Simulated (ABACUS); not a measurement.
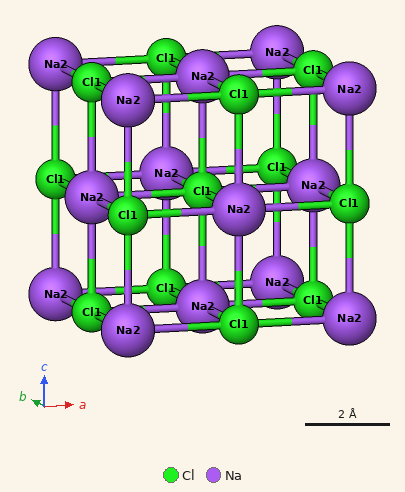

Figure 1. The structure as given in the input (ball-and-stick view of the cell 4 times as large as that of the calculation, set on its symmetry axes, seen slightly off an axis; atoms are numbered from 1 in the order of the input). Near neighbours in the crystal (not all of them lie inside the picture): Cl has 6 Na at 2.79 Å; Na has 6 Cl at 2.79 Å.

NaCl: band-structure run

The run: band-structure run of NaCl (Fm-3m, 2 atoms in the cell). Method and program: Kohn-Sham DFT of a periodic cell, PBE, PseudoDojo NC SR 0.5 PBE standard, no spin polarisation (ABACUS 3.10.1).

The structure derives from a Materials Project entry. It belongs to a series of runs on one base structure; here: bands on the converged density.

Output:
```
ABACUS v3.10.1

               Atomic-orbital Based Ab-initio Computation at UStc

 ------------------------------------------------------------------------------------

 READING GENERAL INFORMATION
                           global_out_dir = OUT.NaCl/
                           global_in_card = INPUT
                               pseudo_dir = ./
                              orbital_dir = ./
                                    DSIZE = 4
                                    GSIZE = 1

 READING UNITCELL INFORMATION
                                    ntype = 2
                  lattice constant (Bohr) = 1.88973
              lattice constant (Angstrom) = 1

 READING ATOM TYPE 1
                               atom label = Cl
                      L=0, number of zeta = 2
                      L=1, number of zeta = 2
                      L=2, number of zeta = 1
             number of atom for this type = 1

 READING ATOM TYPE 2
                               atom label = Na
                      L=0, number of zeta = 3
                      L=1, number of zeta = 2
                      L=2, number of zeta = 1
             number of atom for this type = 1

                        TOTAL ATOM NUMBER = 2
CARTESIAN COORDINATES ( UNIT =       1.889726124600 Bohr ).
    atom                   x                   y                   z     mag                  vx                  vy                  vz
tauc_Cl1            2.7940632177        2.7940632177        2.7940632177  0.0000        0.0000000000        0.0000000000        0.0000000000
tauc_Na1            0.0000000000        0.0000000000        0.0000000000  0.0000        0.0000000000        0.0000000000        0.0000000000

                          Volume (Bohr^3) = 294.398
                             Volume (A^3) = 43.6253

 Lattice vectors: (Cartesian coordinate: in unit of a_0)
                   +0            +2.79406            +2.79406
             +2.79406                  +0            +2.79406
             +2.79406            +2.79406                  +0
 Reciprocal vectors: (Cartesian coordinate: in unit of 2 pi/a_0)
            -0.178951           +0.178951           +0.178951
            +0.178951           -0.178951           +0.178951
            +0.178951           +0.178951           -0.178951
 The esolver type has been set to : ksdft_lcao

                PAO radial cut off (Bohr) = 10

 Read in pseudopotential file is Cl.upf
                     pseudopotential type = NC
          exchange-correlation functional = PBE
                 nonlocal core correction = 1
                        valence electrons = 7
                                     lmax = 2
                           number of zeta = 2
                     number of projectors = 6
                           L of projector = 0
                           L of projector = 0
                           L of projector = 1
                           L of projector = 1
                           L of projector = 2
                           L of projector = 2
                PAO radial cut off (Bohr) = 10

 Read in pseudopotential file is Na.upf
                     pseudopotential type = NC
          exchange-correlation functional = PBE
                 nonlocal core correction = 0
                        valence electrons = 9
                                     lmax = 1
                           number of zeta = 3
                     number of projectors = 4
                           L of projector = 0
                           L of projector = 0
                           L of projector = 1
                           L of projector = 1
     initial pseudo atomic orbital number = 9

 SETUP THE ELECTRONS NUMBER
            electron number of element Cl = 7
      total electron number of element Cl = 7
            electron number of element Na = 9
      total electron number of element Na = 9
            AUTOSET number of electrons:  = 16
                           occupied bands = 8
                                   NLOCAL = 27
                                   NBANDS = 18
                                   NBANDS = 18
                                   NLOCAL = 27

%%%%%%%%%%%%%%%%%%%%%%%%%%%%%%%%%%%%%%%%%%%%%%%%%%%%%%%%%%%%%%%%%%%%%%%%%%%%%%%%%%%%%%%%%%%%%%%%%%%%%%%%%%
 Warning: the number of valence electrons in pseudopotential > 1 for Na: [Ne] 3s1
 Pseudopotentials with additional electrons can yield (more) accurate outcomes, but may be less efficient.
 If you're confident that your chosen pseudopotential is appropriate, you can safely ignore this warning.
%%%%%%%%%%%%%%%%%%%%%%%%%%%%%%%%%%%%%%%%%%%%%%%%%%%%%%%%%%%%%%%%%%%%%%%%%%%%%%%%%%%%%%%%%%%%%%%%%%%%%%%%%%

 SETUP THE PLANE WAVE BASIS
 energy cutoff for charge/potential (unit:Ry) = 400
            fft grid for charge/potential = [ 48, 48, 48 ]
                        fft grid division = [ 4, 4, 4 ]
        big fft grid for charge/potential = [ 12, 12, 12 ]
                                     nbxx = 432
                                     nrxx = 27648

 SETUP PLANE WAVES FOR CHARGE/POTENTIAL
                    number of plane waves = 39693
                         number of sticks = 1531

 PARALLEL PW FOR CHARGE/POTENTIAL
     PROC   COLUMNS(POT)             PW
        1            382           9922
        2            383           9923
        3            383           9924
        4            383           9924
 --------------- sum -------------------
        4           1531          39693
                            number of |g| = 378
                                  max |g| = 36.1224
                                  min |g| = 0.0960702

----------- Double Check Mixing Parameters Begin ------------
mixing_type: broyden
mixing_beta: 0.7
mixing_gg0: 1
mixing_gg0_min: 0.1
mixing_ndim: 8
----------- Double Check Mixing Parameters End ------------

 SETUP K-POINTS
                                    nspin = 1
                                   nkstot = 102
K-POINTS DIRECT COORDINATES
 KPOINTS    DIRECT_X    DIRECT_Y    DIRECT_Z  WEIGHT
       1  0.00000000  0.00000000  0.00000000  1.0000
       2  0.05000000  0.00000000  0.05000000  1.0000
       3  0.10000000  0.00000000  0.10000000  1.0000
       4  0.15000000  0.00000000  0.15000000  1.0000
       5  0.20000000  0.00000000  0.20000000  1.0000
       6  0.25000000  0.00000000  0.25000000  1.0000
       7  0.30000000  0.00000000  0.30000000  1.0000
       8  0.35000000  0.00000000  0.35000000  1.0000
       9  0.40000000  0.00000000  0.40000000  1.0000
      10  0.45000000  0.00000000  0.45000000  1.0000
      11  0.50000000  0.00000000  0.50000000  1.0000
      12  0.50000000  0.02500000  0.52500000  1.0000
      13  0.50000000  0.05000000  0.55000000  1.0000
      14  0.50000000  0.07500000  0.57500000  1.0000
      15  0.50000000  0.10000000  0.60000000  1.0000
      16  0.50000000  0.12500000  0.62500000  1.0000
      17  0.50000000  0.15000000  0.65000000  1.0000
      18  0.50000000  0.17500000  0.67500000  1.0000
      19  0.50000000  0.20000000  0.70000000  1.0000
      20  0.50000000  0.22500000  0.72500000  1.0000
      21  0.50000000  0.25000000  0.75000000  1.0000
      22  0.48750000  0.26250000  0.75000000  1.0000
      23  0.47500000  0.27500000  0.75000000  1.0000
      24  0.46250000  0.28750000  0.75000000  1.0000
      25  0.45000000  0.30000000  0.75000000  1.0000
      26  0.43750000  0.31250000  0.75000000  1.0000
      27  0.42500000  0.32500000  0.75000000  1.0000
      28  0.41250000  0.33750000  0.75000000  1.0000
      29  0.40000000  0.35000000  0.75000000  1.0000
      30  0.38750000  0.36250000  0.75000000  1.0000
[... 72 further k points ...]

           k-point number in this process = 102
       minimum distributed K point number = 102

[... K-POINTS CARTESIAN COORDINATES: 102 rows ...]

[... K-POINTS DIRECT COORDINATES: 102 rows ...]

 SETUP PLANE WAVES FOR WAVE FUNCTIONS
     energy cutoff for wavefunc (unit:Ry) = 100
              fft grid for wave functions = [ 48, 48, 48 ]
                    number of plane waves = 5985
                         number of sticks = 433

 PARALLEL PW FOR WAVE FUNCTIONS
     PROC   COLUMNS(POT)             PW
        1            109           1498
        2            108           1495
        3            108           1497
        4            108           1495
 --------------- sum -------------------
        4            433           5985

 SET NONLOCAL PSEUDOPOTENTIAL PROJECTORS
 SET NONLOCAL PSEUDOPOTENTIAL PROJECTORS
 max number of nonlocal projetors among all species is 6

 -------------------------------------------
 NONSELF-CONSISTENT
 -------------------------------------------

 SETUP SEARCHING RADIUS FOR PROGRAM TO SEARCH ADJACENT ATOMS
                  longest orb rcut (Bohr) = 9
   longest nonlocal projector rcut (Bohr) = 1.78
                     search radius (Bohr) = 21.6
              searching radius is (Bohr)) = 21.6
         searching radius unit is (Bohr)) = 1.89
                         PeriodicBoundary = 1
                        Radius(unit:lat0) = 11.4
                                   glayer = [ 5, 5, 5 ]
                             glayer_minus = [ 4, 4, 4 ]

Find the coordinate range of the input atom(unit:lat0).
                                  min_tau = [ -22.4, -22.4, -22.4 ]
                                  max_tau = [ 25.1, 25.1, 25.1 ]
                                BoxNumber = [ 9, 9, 9 ]

 SETUP EXTENDED REAL SPACE GRID FOR GRID INTEGRATION
                          real space grid = [ 48, 48, 48 ]
                 big cell numbers in grid = [ 12, 12, 12 ]
             meshcell numbers in big cell = [ 4, 4, 4 ]
                        extended fft grid = [ 18, 18, 18 ]
                dimension of extened grid = [ 49, 49, 49 ]
                            UnitCellTotal = 125
              Atom number in sub-FFT-grid = 2
    Local orbitals number in sub-FFT-grid = 27
                                ParaV.nnr = 13916
                                 init_chg = file
 try to read charge from file
 Read in the charge density: OUT.NaCl//NaCl-CHARGE-DENSITY.restart

 LCAO ALGORITHM --------------- ION=   1  ELEC=   1--------------------------------
[... levels at 102 k points of this process ...]

 Density error is 0.00000000000
----------------------------------------------------------
     Energy           Rydberg                 eV
----------------------------------------------------------
 E_KohnSham     -124.4968009015      -1693.8658750315
 E_KS(sigma->0) -124.4968009015      -1693.8658750315
 E_Harris       -124.4968009015      -1693.8658750315
 E_band         -17.0640055773       -232.1677065551
 E_one_elec     -73.2280990808       -996.3194012076
 E_Hartree      41.0274276147        558.2067898429
 E_xc           -22.8513914544       -310.9091310080
 E_Ewald        -69.4447379810       -944.8441326588
 E_entropy(-TS) 0.0000000000         0.0000000000
 E_descf        0.0000000000         0.0000000000
 E_exx          0.0000000000         0.0000000000
 E_Fermi        0.2672945252         3.6367285864
----------------------------------------------------------

 charge density convergence is achieved
 final etot is -1693.8658750 eV
 EFERMI = 3.6367285864 eV

 STATE ENERGY(eV) AND OCCUPATIONS    NSPIN == 1
 1/102 kpoint (Cartesian) = 0.0000 0.0000 0.0000 (1233 pws)
       1       -47.6288      0.0196078
       2       -19.5544      0.0196078
       3       -19.5544      0.0196078
       4       -19.5544      0.0196078
       5       -11.4191      0.0196078
       6        1.30795      0.0196078
       7        1.30795      0.0196078
       8        1.30795      0.0196078
       9        6.71967    3.26855e-29
      10        13.9895        0.00000
      11        13.9895        0.00000
      12        13.9895        0.00000
      13        15.3212        0.00000
      14        15.3212        0.00000
      15        18.9548        0.00000
      16        18.9548        0.00000
      17        18.9548        0.00000
      18        30.4083        0.00000

 2/102 kpoint (Cartesian) = 0.0000 0.017895 0.0000 (1245 pws)
       1       -47.6287      0.0196078
       2       -19.5552      0.0196078
       3       -19.5546      0.0196078
       4       -19.5546      0.0196078
       5       -11.4080      0.0196078
       6        1.23219      0.0196078
       7        1.29047      0.0196078
       8        1.29047      0.0196078
       9        6.83755    3.09319e-30
      10        13.9281        0.00000
      11        13.9765        0.00000
      12        13.9765        0.00000
      13        14.9702        0.00000
      14        15.3548        0.00000
      15        19.1097        0.00000
      16        19.1097        0.00000
      17        19.3489        0.00000
      18        30.4425        0.00000

 3/102 kpoint (Cartesian) = 0.0000 0.035790 0.0000 (1244 pws)
       1       -47.6287      0.0196078
       2       -19.5575      0.0196078
       3       -19.5553      0.0196078
       4       -19.5553      0.0196078
       5       -11.3758      0.0196078
       6        1.02980      0.0196078
       7        1.24050      0.0196078
       8        1.24050      0.0196078
       9        7.16635    4.31046e-33
      10        13.7520        0.00000
      11        13.9668        0.00000
      12        13.9668        0.00000
      13        14.2358        0.00000
      14        15.4533        0.00000
      15        19.5208        0.00000
      16        19.5208        0.00000
      17        20.2096        0.00000
      18        29.8903        0.00000

 4/102 kpoint (Cartesian) = 0.0000 0.053685 0.0000 (1242 pws)
       1       -47.6285      0.0196078
       2       -19.5608      0.0196078
       3       -19.5563      0.0196078
       4       -19.5563      0.0196078
       5       -11.3265      0.0196078
       6       0.755714      0.0196078
       7        1.16476      0.0196078
       8        1.16476      0.0196078
       9        7.64546    2.97162e-37
      10        13.4593    9.42912e-88
      11        13.4830    5.87248e-88
      12        14.0167        0.00000
      13        14.0167        0.00000
      14        15.6092        0.00000
      15        20.0555        0.00000
      16        20.0555        0.00000
      17        21.1942        0.00000
      18        28.1647        0.00000

 5/102 kpoint (Cartesian) = 0.0000 0.071580 0.0000 (1243 pws)
       1       -47.6284      0.0196078
       2       -19.5647      0.0196078
       3       -19.5575      0.0196078
       4       -19.5575      0.0196078
       5       -11.2658      0.0196078
       6       0.463353      0.0196078
       7        1.07275      0.0196078
       8        1.07275      0.0196078
       9        8.19753    4.76218e-42
      10        12.7730    8.62246e-82
      11        13.1535    4.27637e-85
      12        14.1659        0.00000
      13        14.1659        0.00000
      14        15.8102        0.00000
      15        20.5329        0.00000
      16        20.5329        0.00000
      17        22.1903        0.00000
      18        26.4121        0.00000

 6/102 kpoint (Cartesian) = 0.0000 0.089475 0.0000 (1247 pws)
       1       -47.6282      0.0196078
       2       -19.5684      0.0196078
       3       -19.5589      0.0196078
       4       -19.5589      0.0196078
       5       -11.2005      0.0196078
       6       0.190658      0.0196078
       7       0.974840      0.0196078
       8       0.974840      0.0196078
       9        8.72393    1.27499e-46
      10        12.2628    2.32909e-77
      11        12.8003    4.99515e-82
      12        14.4281        0.00000
      13        14.4281        0.00000
      14        16.0390        0.00000
      15        20.7383        0.00000
      16        20.7383        0.00000
      17        23.1712        0.00000
      18        24.8200        0.00000

[... levels at 96 further k points ...]

 --------------------------------------------
 !FINAL_ETOT_IS -1693.865875031530 eV
 --------------------------------------------

 Output bands in file: OUT.NaCl/BANDS_1.dat
```

Standard output:
```
ABACUS v3.10.1

               Atomic-orbital Based Ab-initio Computation at UStc

%%%%%%%%%%%%%%%%%%%%%%%%%%%%%%%%%%%%%%%%%%%%%%%%%%%%%%%%%%%%%%%%%%%%%%%%%%%%%%%%%%%%%%%%%%%%%%%%%%%%%%%%%
 Warning: the number of valence electrons in pseudopotential > 1 for Na: [Ne] 3s1
 Pseudopotentials with additional electrons can yield (more) accurate outcomes, but may be less efficient.
 If you're confident that your chosen pseudopotential is appropriate, you can safely ignore this warning.
%%%%%%%%%%%%%%%%%%%%%%%%%%%%%%%%%%%%%%%%%%%%%%%%%%%%%%%%%%%%%%%%%%%%%%%%%%%%%%%%%%%%%%%%%%%%%%%%%%%%%%%%%

 UNIFORM GRID DIM        : 48 * 48 * 48
 UNIFORM GRID DIM(BIG)   : 12 * 12 * 12
 ---------------------------------------------------------
 ---------------------------------------------------------
 SPIN    KPOINTS         PROCESSORS  THREADS     NBASE
 1       102             4           4           27
 ---------------------------------------------------------
 Use Systematically Improvable Atomic bases
 ---------------------------------------------------------
 ELEMENT ORBITALS        NBASE       NATOM       XC
 Cl      2s2p1d-7au      13          1
 Na      3s2p1d-9au      14          1
 ---------------------------------------------------------
 Initial plane wave basis and FFT box
 ---------------------------------------------------------
 -------------------------------------------
 NONSELF-CONSISTENT :
 -------------------------------------------
 START CHARGE      : file
 ITER       ETOT/eV          EDIFF/eV         DRHO     TIME/s
 GE1     -1.69386588e+03   0.00000000e+00   0.0000e+00   0.33
```

The run was set up as follows.

Input:
```
INPUT_PARAMETERS
suffix              NaCl
calculation         nscf
basis_type          lcao
pseudo_dir          ./
orbital_dir         ./
symmetry            -1
dft_functional      pbe
ecutwfc             100.0
pseudo_rcut         10
nspin               1
nbands              18
ks_solver           genelpa
smearing_method     fd
smearing_sigma      0.00367493
scf_thr             1e-07
scf_nmax            100
mixing_type         broyden
mixing_beta         0.7
init_chg            file
out_band            1
```

File STRU:
```
ATOMIC_SPECIES
Cl 35.4500 Cl.upf
Na 22.9898 Na.upf

NUMERICAL_ORBITAL
Cl_confined-atom_7au_2s2p1d.orb
Na_confined-atom_9au_3s2p1d.orb

LATTICE_CONSTANT
1.8897261246

LATTICE_VECTORS
0.0000000000 2.7940632177 2.7940632177
2.7940632177 0.0000000000 2.7940632177
2.7940632177 2.7940632177 0.0000000000

ATOMIC_POSITIONS
Cartesian

Cl
0.0
1
2.7940632177 2.7940632177 2.7940632177 1 1 1

Na
0.0
1
0.0000000000 0.0000000000 0.0000000000 1 1 1
```

File KPT:
```
K_POINTS
12
Line
0.00000000 0.00000000 0.00000000 10 // G
0.50000000 0.00000000 0.50000000 10 // X
0.50000000 0.25000000 0.75000000 10 // W
0.37500000 0.37500000 0.75000000 10 // K
0.00000000 0.00000000 0.00000000 10 // G
0.50000000 0.50000000 0.50000000 10 // L
0.62500000 0.25000000 0.62500000 10 // U
0.50000000 0.25000000 0.75000000 10 // W
0.50000000 0.50000000 0.50000000 10 // L
0.37500000 0.37500000 0.75000000 1 // K
0.62500000 0.25000000 0.62500000 10 // U
0.50000000 0.00000000 0.50000000 1 // X
```

Command:
```bash
OMP_NUM_THREADS=1 mpirun -np 4 abacus > log
```

Key numbers:

| quantity | value |
| --- | --- |
| outcome | converged |
| space group (tolerance 0.01 Å) | Fm-3m (225) |
| electrons treated | 16 |
| Fermi energy of the self-consistent step | 3.614 eV |
| gap on the band path | 5.41 eV |
| hardware | 4 threads of Intel Xeon (Sapphire Rapids), 16 GiB of memory available, shared host |
| wall time | 0.9 s (CPU time 2.9 s) |
| peak memory | 0.44 GiB |

Notes:

Points of doubt noted for this run: home made orbitals.
